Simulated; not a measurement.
What is the Fermi surface of Li3Pb (Fm-3m)?

```xyz
4
Lattice="0.0000 3.3435 3.3435 3.3435 0.0000 3.3435 3.3435 3.3435 0.0000" Properties=species:S:1:pos:R:3 pbc="T T T"
Li    3.3435    3.3435    3.3435
Li    1.6718    1.6718    1.6718
Li    5.0152    5.0152    5.0152
Pb    0.0000    0.0000    0.0000
```

Theory: DFT PBE, scalar-relativistic, plane waves, PAW; levels and slopes on a dense k mesh at the converged density. No spin polarisation. The levels come from a k mesh of 30×30×30 points. Unrelaxed database geometry.

Three bands cross the Fermi level; this is a three-dimensional metal. The density of states at the Fermi level is 1.3 states/eV per primitive cell. The intraband plasma frequency is 5.6 eV in all directions.

Band 10: one hole pocket centred at Γ (1.3 % of the zone); mean Fermi speed 12 × 10⁵ m/s; weight Li (56 %) and Pb (44 %).
Band 11: an open hole network that joins neighbouring zones in all directions (13 % of the zone); mean Fermi speed 8.5 × 10⁵ m/s.
Band 12: a multiply connected open sheet, with filled and empty regions both running through the repeated zones in all directions (the band is filled at X and empty at Γ and L); weight Li (57 %) and Pb (43 %).
Weights are shares of the states' density in the atoms' Voronoi cells.

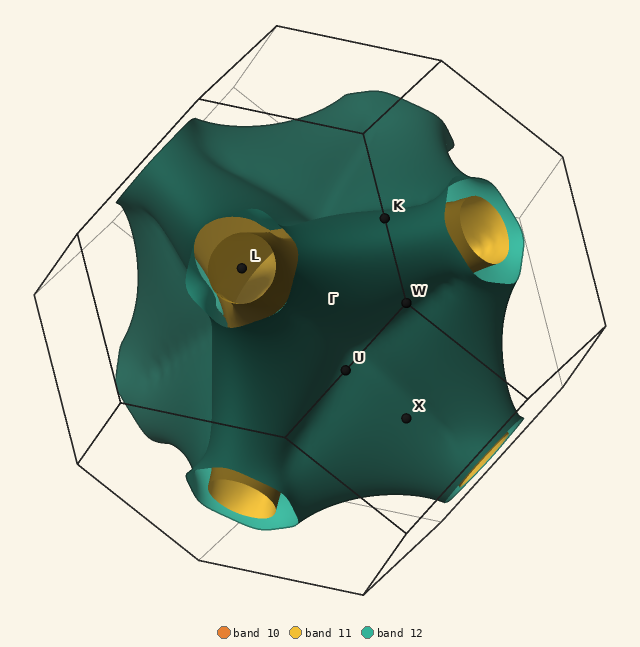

Each colour is one band. The brighter face of a sheet looks towards empty states.

Spin-orbit coupling is left out; with Pb it can split, shift or remove sheets. Necks and pockets thinner than about two mesh steps aren't resolved, so separate pockets may in truth be joined.

Cost: 21 s on 1 thread of Intel(R) Xeon(R) 6975P-C (Granite Rapids) (shared host), peak memory 0.74 GiB.
